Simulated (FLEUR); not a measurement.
# A series of single points on BAs

System: BAs (F-43m, 2 atoms in the cell).
Method: Kohn-Sham DFT of a periodic cell, PBEsol, all-electron, no spin polarisation (FLEUR MaX-R8.1 (later development tree)).

The 7 runs differ only in the geometry, by an even scaling of the cell at fixed fractional positions. The structure derives from an entry of the Crystallography Open Database.

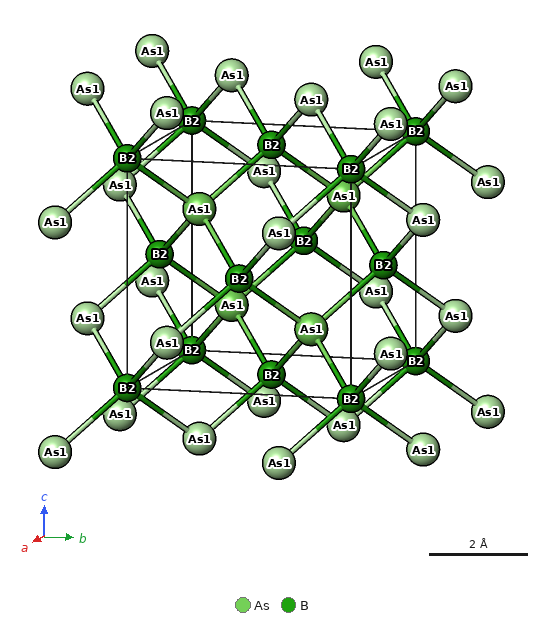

Figure 1. The structure of run 4 (ball-and-stick view of the cell 4 times as large as that of the calculation, set on its symmetry axes, seen slightly off an axis; neighbours outside the cell are drawn fainter; atoms are numbered from 1 in the order of the input).

## Input of run 4
```
<?xml version="1.0" encoding="UTF-8" standalone="no"?>
<fleurInput fleurInputVersion="0.39">
   <comment>
      BAs                                                                                                 
   </comment>
   <calculationSetup>
      <cutoffs Kmax="4.92" Gmax="15.3" GmaxXC="15.3" numbands="0"/>
      <scfLoop itmax="60" minDistance="0.00001" maxIterBroyd="15" imix="Anderson" alpha="0.05" precondParam="0.0" spinf="2.0" sdNocoIR="T"/>
      <coreElectrons ctail="T" frcor="F" kcrel="0" coretail_lmax="0"/>
      <xcFunctional name="PBEs" relativisticCorrections="F"/>
      <magnetism jspins="1"/>
      <soc l_soc="F" theta="0.0" phi="0.0" spav="F"/>
      <expertModes spex="0" secvar="F"/>
      <geometryOptimization l_f="F" forcealpha="1.0" forcemix="BFGS" epsdisp="0.00001" epsforce="0.00001"/>
      <ldaU l_linMix="F" mixParam="0.05" spinf="1.0"/>
   </calculationSetup>
   <cell>
      <bzIntegration valenceElectrons="24.0" mode="hist" fermiSmearingEnergy="0.00183747">
         <kPointListSelection listName="default-1"/>
         <!-- k-points included here -->
         <xi:include xmlns:xi="http://www.w3.org/2001/XInclude" href="kpts.xml"> </xi:include>
      </bzIntegration>
      <!-- symmetry operations included here -->
      <xi:include xmlns:xi="http://www.w3.org/2001/XInclude" href="sym.xml"> </xi:include>
      <bulkLattice scale="1.0">
         <bravaisMatrix>
            <row-1>    0.0000000000000000     4.5136108486071000     4.5136108486071000</row-1>
            <row-2>    4.5136108486071000     0.0000000000000000     4.5136108486071000</row-2>
            <row-3>    4.5136108486071000     4.5136108486071000     0.0000000000000000</row-3>
         </bravaisMatrix>
      </bulkLattice>
   </cell>
   <atomSpecies>
      <species name="Arsenic (As)" element="As" atomicNumber="33">
         <mtSphere radius="1.99" gridPoints="677" logIncrement="0.018"/>
         <atomicCutoffs lmax="8" lnonsphr="8"/>
         <electronConfig flipSpins="F">
            <coreConfig>(1s1/2) (2s1/2) (2p1/2) (2p3/2) (3s1/2)</coreConfig>
            <valenceConfig>(3p1/2) (3p3/2) (4s1/2) (3d3/2) (3d5/2) (4p1/2) (4p3/2)</valenceConfig>
            <stateOccupation state="(4p1/2)" spinUp="0.500000" spinDown="0.500000"/>
            <stateOccupation state="(4p3/2)" spinUp="1.000000" spinDown="1.000000"/>
         </electronConfig>
         <energyParameters s="4" p="4" d="3" f="4"/>
         <lo type="SCLO" l="1" n="3" eDeriv="0"/>
         <lo type="SCLO" l="1" n="3" eDeriv="1"/>
         <lo type="HELO" l="2" n="4" eDeriv="0"/>
         <lo type="HELO" l="2" n="4" eDeriv="1"/>
         <lo type="SCLO" l="0" n="4" eDeriv="2"/>
         <lo type="SCLO" l="3" n="4" eDeriv="2"/>
      </species>
      <species name="Boron (B)" element="B" atomicNumber="5">
         <mtSphere radius="1.52" gridPoints="519" logIncrement="0.02"/>
         <atomicCutoffs lmax="8" lnonsphr="8"/>
         <electronConfig flipSpins="F">
            <coreConfig>(1s1/2)</coreConfig>
            <valenceConfig>(2s1/2) (2p1/2) (2p3/2)</valenceConfig>
            <stateOccupation state="(2p1/2)" spinUp="0.166667" spinDown="0.166667"/>
            <stateOccupation state="(2p3/2)" spinUp="0.333333" spinDown="0.333333"/>
         </electronConfig>
         <energyParameters s="2" p="2" d="3" f="4"/>
         <lo type="SCLO" l="0" n="2" eDeriv="2"/>
         <lo type="SCLO" l="1" n="2" eDeriv="2"/>
         <lo type="SCLO" l="2" n="3" eDeriv="2"/>
      </species>
   </atomSpecies>
   <atomGroups>
      <atomGroup species="Arsenic (As)">
         <relPos label="                   1">-1.000/4.000 -1.000/4.000 -1.000/4.000</relPos>
         <force calculate="T" relaxXYZ="TTT"/>
      </atomGroup>
      <atomGroup species="Boron (B)">
         <relPos label="                   2">.0000000000 .0000000000 .0000000000</relPos>
         <force calculate="T" relaxXYZ="TTT"/>
      </atomGroup>
   </atomGroups>
   <output dos="F" band="F" slice="F">
      <checks vchk="F" cdinf="F"/>
      <bandDOS minEnergy="-.5*Htr" maxEnergy="0.5*Htr" sigma="0.015" storeEVData="T"/>
      <vacuumDOS vacdos="F" integ="F" star="F" nstars="0" locx1="0.0" locy1="0.0" locx2="0.0" locy2="0.0" nstm="0" tworkf="0.0"/>
      <unfoldingBand unfoldBand="F" supercellX="1" supercellY="1" supercellZ="1"/>
      <plotting iplot="0" polar="F">
         <plot TwoD="T" vec1="  1.0  0.0  0.0" vec2="  0.0  1.0  0.0" vec3="  0.0  0.0  1.0" zero="  0.0  0.0  0.0" file="plot"/>
      </plotting>
      <chargeDensitySlicing numkpt="0" minEigenval="0.0" maxEigenval="0.0" nnne="0" pallst="F"/>
      <specialOutput eonly="F"/>
      <moessbauerParams electricFieldGradient="T" isomerShift="T" coreHyperfine="T" valenceHyperfine="T"/>
      <magneticCircularDichroism mcd="F" energyLo="-10.0" energyUp="0.0"/>
   </output>
  <!-- We include the file relax.xml here to enable relaxations (see documentation) -->
  <xi:include xmlns:xi="http://www.w3.org/2001/XInclude" href="relax.xml"> <xi:fallback/> </xi:include>
</fleurInput>
```

Command:
```bash
inpgen -f crystal.txt -profile fastHighL; fleur_MPI
```

Lattice vectors (Å) and fractional positions of run 4:
```
   0.000000    2.388500    2.388500
   2.388500    0.000000    2.388500
   2.388500    2.388500    0.000000
As  0.750000  0.750000  0.750000
B   0.000000  0.000000  0.000000
```

Run 5 has the same physical settings and fractional positions; its lattice vectors (Å) are:
```
   0.000000    2.404318    2.404318
   2.404318    0.000000    2.404318
   2.404318    2.404318    0.000000
```

## Results, with one run withheld

| run | volume per atom (Å³) | free energy per atom, from the lowest run given (meV) | gap on the mesh (eV) |
| --- | --- | --- | --- |
| 1 | 12.809 | 19.03 | 1.02 |
| 2 | 13.081 | 7.13 | 1.05 |
| 3 | 13.354 | 1.03 | 1.07 |
| 4 | 13.626 | 0.00 | 1.09 |
| 5 | 13.899 | ? | ? |
| 6 | 14.171 | 11.55 | 1.12 |
| 7 | 14.444 | 23.24 | 1.14 |

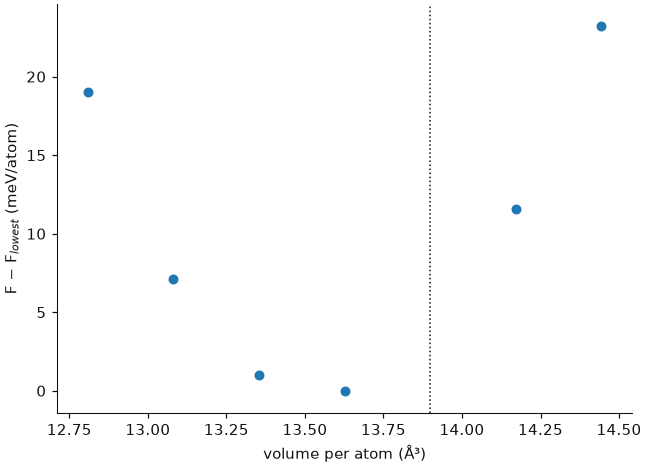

Figure 2. Free energy per atom of the runs given; the dotted line marks run 5.

Fit the runs given and predict run 5.

A cubic polynomial in V^(−2/3) (the Birch–Murnaghan form), fitted to the 6 runs given, misses them by at most 0.03 meV per atom. With x = V^(−2/3) − 0.17585 Å⁻², it reads F = −0.19235 − 124.66 x + 4.307e+05 x² + 1.8211e+05 x³ (meV per atom). At run 5 it gives 3.69 meV per atom, and the run itself gives 3.67. The fit has its minimum at 13.544 Å³ per atom, where V d²F/dV² gives 140 GPa: the bulk modulus at this level, since symmetry fixes the shape and the positions. The gap on the mesh goes, without turning, from 1.02 eV in run 1 to 1.14 eV in run 7; run 5 has 1.11 eV. These are gaps of this functional on this mesh, which can miss the band edges; they aren't the measured gap.

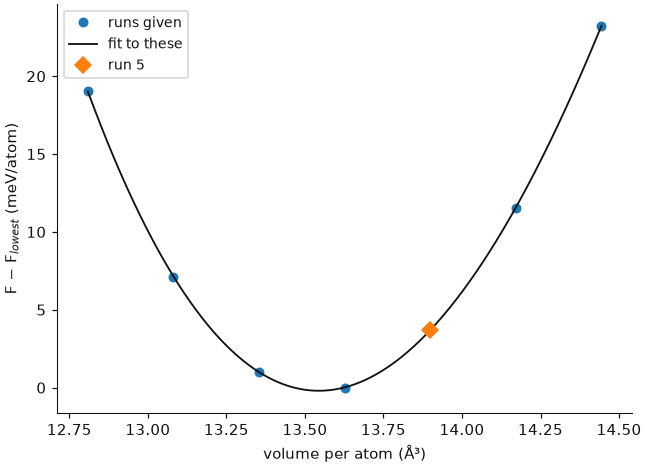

Figure 3. The fit and the withheld run.

## Output (run 5)
```
Welcome to FLEUR        (www.flapw.de)
      MaX-Release 8.1          (www.max-centre.eu)

 ========== k-point set info ==========
 Selected k-point list: default-1
 k-point list type: mesh
 10 x 10 x 10
 Number of k points: 47

 ------------Calculation Setup---------------------------
 Number of MPI-tasks      :            1
 Number of PE/node        :            1
 Number of OMP-threads    :            1
 Most efficient MPI parallelization for:
           1          47
 Additional eigenvalue parallelization possible
 Number of basis functions:          472
 Approximate size of matrices (H+S) per k-point:         0.007 GB
 --------------------------------------------------------

 Iteration:     1   Distance:      12.96714003 me/bohr^3

 Iteration:     2   Distance:      11.85042629 me/bohr^3

 Iteration:     3   Distance:       5.22976652 me/bohr^3

 Iteration:     4   Distance:       1.97061249 me/bohr^3

 Iteration:     5   Distance:       1.41370222 me/bohr^3

 Iteration:     6   Distance:       0.22920664 me/bohr^3

 Iteration:     7   Distance:       0.22913541 me/bohr^3

 Iteration:     8   Distance:       0.03019641 me/bohr^3

 Iteration:     9   Distance:       0.01281251 me/bohr^3

 Iteration:    10   Distance:       0.00248840 me/bohr^3

 Iteration:    11   Distance:       0.00024066 me/bohr^3

 Iteration:    12   Distance:       0.00019869 me/bohr^3

 Iteration:    13   Distance:       0.00001241 me/bohr^3

 Iteration:    14   Distance:       0.00000683 me/bohr^3

 ********************************************************************
 Run finished successfully
 Stop message:
   all done
 ********************************************************************
```

Wall times with 2 atoms in the input: PBEsol single point, 61 s; PBEsol equation of state (6 runs), 54 to 68 s each. They ran on one thread of Arm Neoverse V2. This isn't a like-for-like benchmark. The hosts were shared, so the times are rough.
